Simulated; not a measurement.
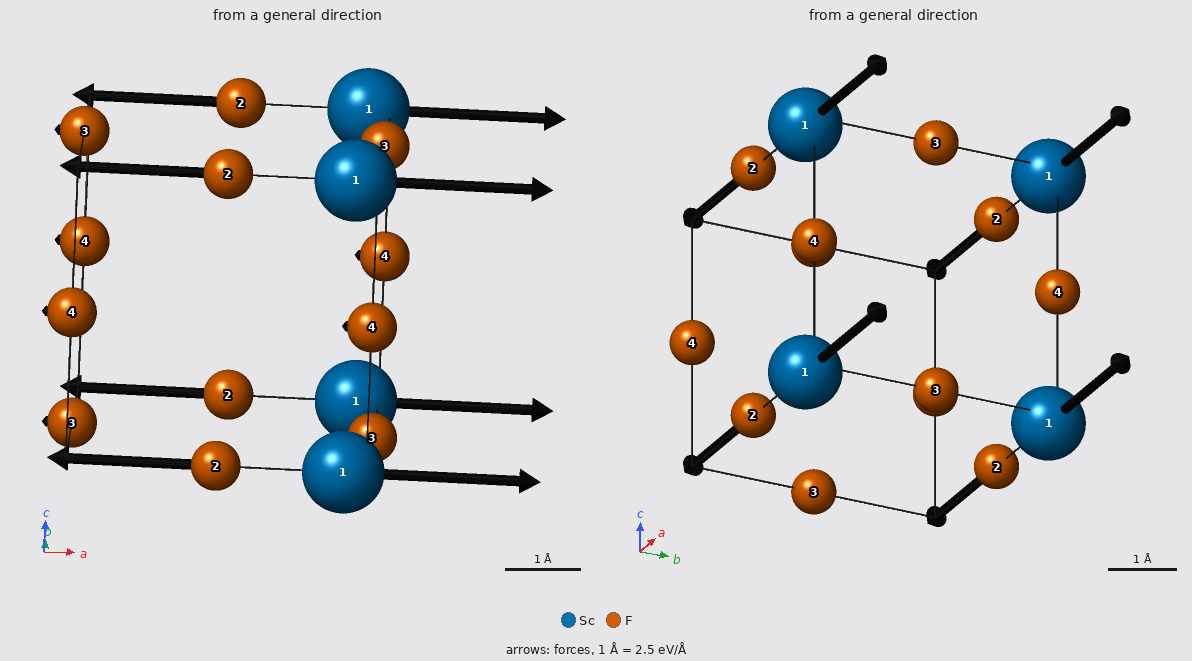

Crystal structure, spheres-only style, seen from two general directions. The simulation cell is drawn as a box. The arrows are the computed forces on the atoms.

System: ScF3. Method used: DFT LDA, scalar-relativistic, plane waves, PAW. It ran with plane-wave cutoff 420 eV, k-points on a 6×6×6 grid, Gaussian smearing of 0.05 eV, no spin polarisation.

Question: Could this be the end point of a relaxation?

Answer: No. The atoms still feel forces of up to about 5.3 eV/Å, far above a usual threshold of 0.01 to 0.03 eV/Å.

It derives from a measured structure from the Crystallography Open Database. The cell was then strained or its atoms displaced on purpose. A calculation with the program used it as input.

The LDA single point behind this (4 atoms in its input) took 5.9 s of wall time on one thread of Arm Neoverse V2, with a peak memory of 0.33 GiB. The host was shared, so the time is rough. The program was a development build.
